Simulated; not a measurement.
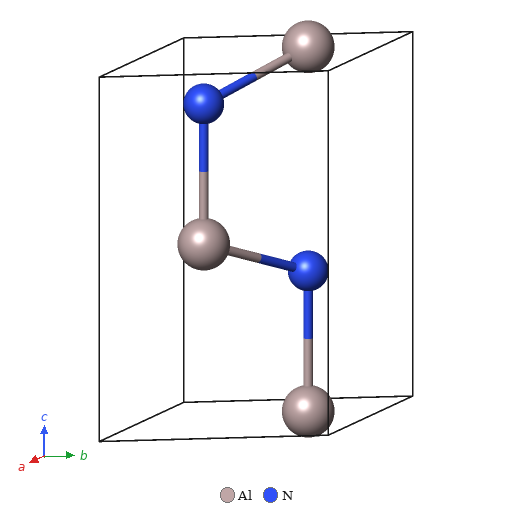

System: AlN, space group P6_3mc (No. 186). The picture shows the cell.

Structure:
```xyz
4
Lattice="3.1110 0.0000 0.0000 -1.5555 2.6942 0.0000 0.0000 0.0000 4.9780" Properties=species:S:1:pos:R:3 pbc="T T T"
Al    0.0000    1.7961    0.0000
Al    1.5555    0.8981    2.4890
N     0.0000    1.7961    1.9165
N     1.5555    0.8981    4.4055
```

Method: deformation of a crystal at fixed volume, lengths along the axis scaled against those across it, fractional coordinates fixed, by plane-wave density functional theory with PAW datasets, free energies less that of the undisturbed cell, pressure positive in compression; scalar-relativistic. Level: r2SCAN, no spin polarisation.

wave cutoff 500 eV; k mesh 12×12×6; occupations Gaussian; smearing width 0.05 eV; k shift (0, 0, 0) (mesh steps); start as given; path axial; axis direction (0, 0, 1) (Cartesian unit vector).

What does the calculation give for the energy change, pressure and gap on the k mesh against relative axial ratio? The relative axial ratio takes the values 0.80, 0.85, 0.92, 0.96, 1.00, 1.05, 1.10, 1.20, 1.30.

The energy change is 447 meV/atom at relative axial ratio 0.80 and 571 meV/atom at 1.30; the lowest computed point is at relative axial ratio 1.00 (0 meV/atom). The pressure goes from 10.0 GPa at relative axial ratio 0.80 to 19.4 GPa at 1.30, not monotonically, with a low of −0.8 GPa at 0.96, and changes sign near 0.92 and 1.02. The gap on the k mesh stays open and runs from 4.298 eV at relative axial ratio 0.80 to 2.387 eV at 1.30, with its largest value, 4.882 eV, at 1.05.

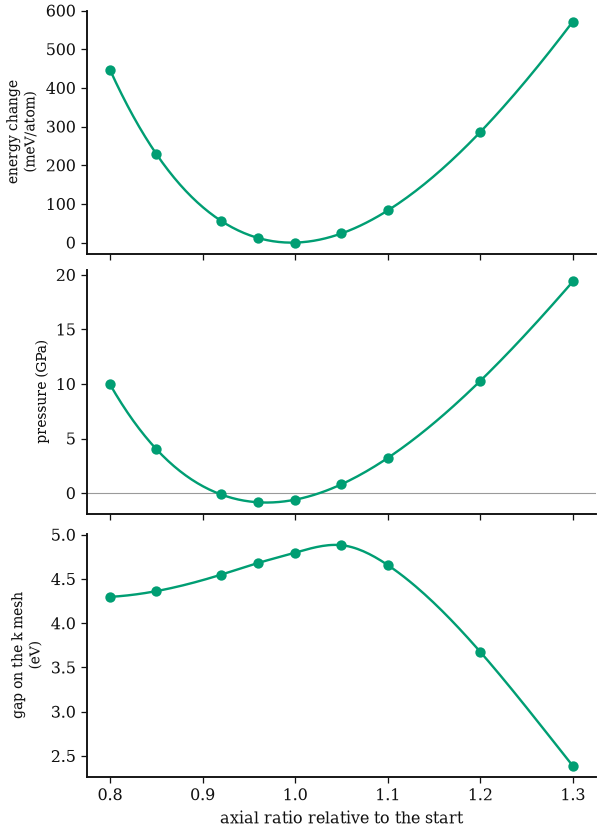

Keep in mind: reference crystal is not relaxed; the atomic fractions, and in a volume scan the shape, are frozen while scaling, which makes layered, chain and framework solids too stiff.

Cost: 9 of the runs behind this (r2SCAN single point; inputs of 4 atoms) took 6.8 to 11 s of wall time each (median 7.4 s), on one thread of Intel Xeon Platinum 8259CL (Skylake/Cascade Lake). Launch command: `dft run input.yaml --threads 1 --pin off --max-ram 2560MiB --backend cpu --events-out ev --progress --plain --runs-dir out`. The hosts were shared, and the program was a development build.
